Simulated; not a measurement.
Take the following structure.

```
Ge Se
1.0
     5.51662    0.00000    0.00000
     0.00000    5.51662    0.00000
     0.00000    0.00000    5.51662
Ge Se
4 4
Cartesian
  0.0000 0.0000 0.0000
  0.0000 2.7583 2.7583
  2.7583 0.0000 2.7583
  2.7583 2.7583 0.0000
  2.7583 0.0000 0.0000
  2.7583 2.7583 2.7583
  0.0000 0.0000 2.7583
  0.0000 2.7583 0.0000
```

Before looking at a picture, describe the arrangement of atoms.

Answer. Its composition is GeSe. It is face-centred cubic, space group Fm-3m (No. 225). Prototype: rock salt (NaCl type). The cell has 8 atoms, namely 4 Ge, 4 Se. The coordination shell of Ge holds six Se in an octahedral arrangement at 2.76 Å. Around each Se lie six Ge in an octahedral arrangement at 2.76 Å. The bonds build a three-dimensional framework.

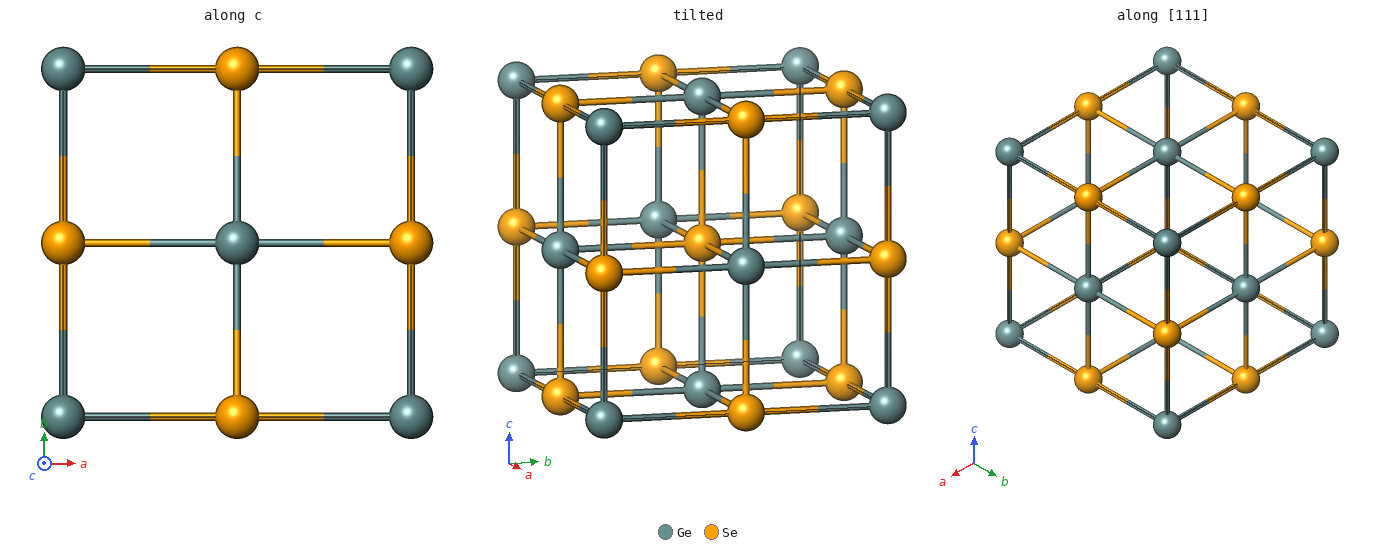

The structure above is drawn in ball-and-stick style and viewed along the c axis, slightly off an axis and along [111]. One conventional unit cell is framed, with atoms on its boundary repeated.

Its origin is a structure listed in the Materials Project. Earlier steps of the study may have refined or changed the cell and positions. The program was used for an electronic-structure calculation on it.

Run time: the LDA single point behind this (2 atoms in its input) took 1.9 s (wall time) on one thread (processor not recorded). The program was a development build.
